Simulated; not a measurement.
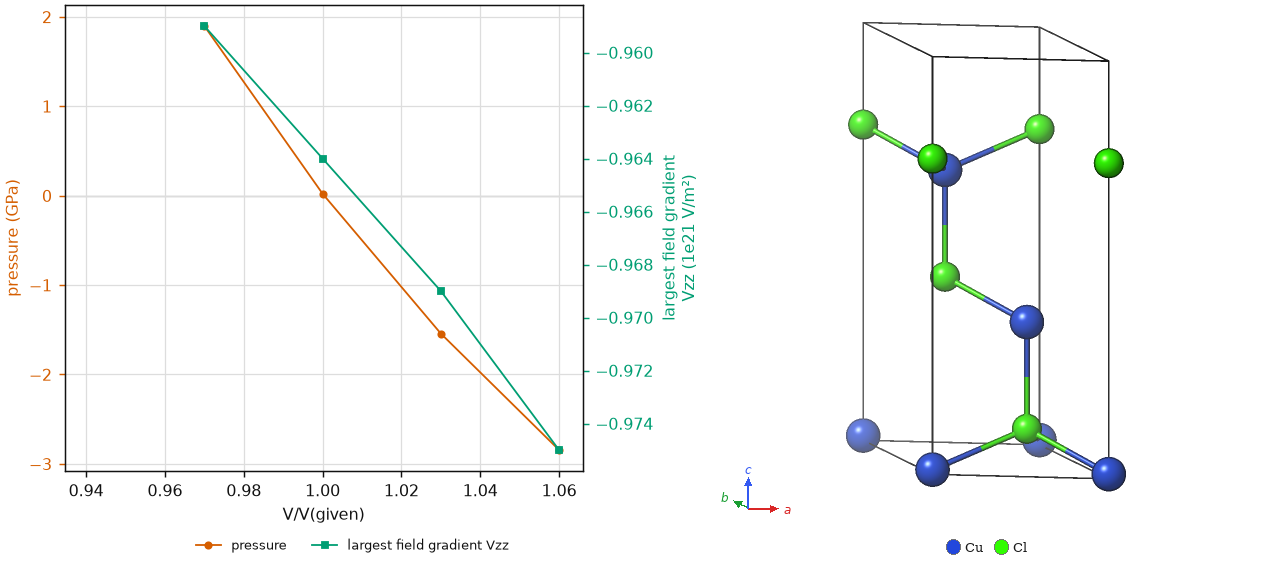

The plot gives the computed pressure and largest field gradient Vzz against V/V(given) for CuCl, space group R3m (No. 160). The conventional cell is drawn beside the plot.

Structure:
```
CELL_PARAMETERS angstrom
1.90530 1.10002 3.05433
-1.90530 1.10002 3.05433
0.00000 -2.20005 3.05433
ATOMIC_POSITIONS crystal
Cu 0.01131 0.01131 0.01131
Cl 0.75569 0.75569 0.75569
```

Method: periodic Kohn-Sham DFT of a crystal at fixed atoms, scaled to the stated factor times the given cell; pressure positive in compression. Level: r2SCAN.

- method: frozen-core PAW
- relativity: scalar
- k mesh: 10×10×10
- occupations: Fermi–Dirac
- smearing width: 0.03 eV
- wave cutoff: 500 eV
- PAW set: soft_2

V(given) is 19.20 Å³/atom.

The point at V/V(given) 0.941 is left out of the plot. What does the calculation give there?

```
V/V(given)  pressure (GPa)  largest field gradient Vzz (1e21 V/m²)
     0.941           4.105                                  -0.952
```

Caveats: PAW files made with PBE; shape and atomic fractions are frozen while scaling, which makes layered, chain and framework solids too stiff.

Timing: 5 timed runs behind this (inputs of 2 atoms) needed 16 to 47 s of wall time each (median 17 s), on one thread (processor not recorded). Launch command: `dft run input.yaml --threads 1 --pin off --max-ram 2048MiB --backend cpu --events-out ev --progress --plain --runs-dir out`. The program was a development build.
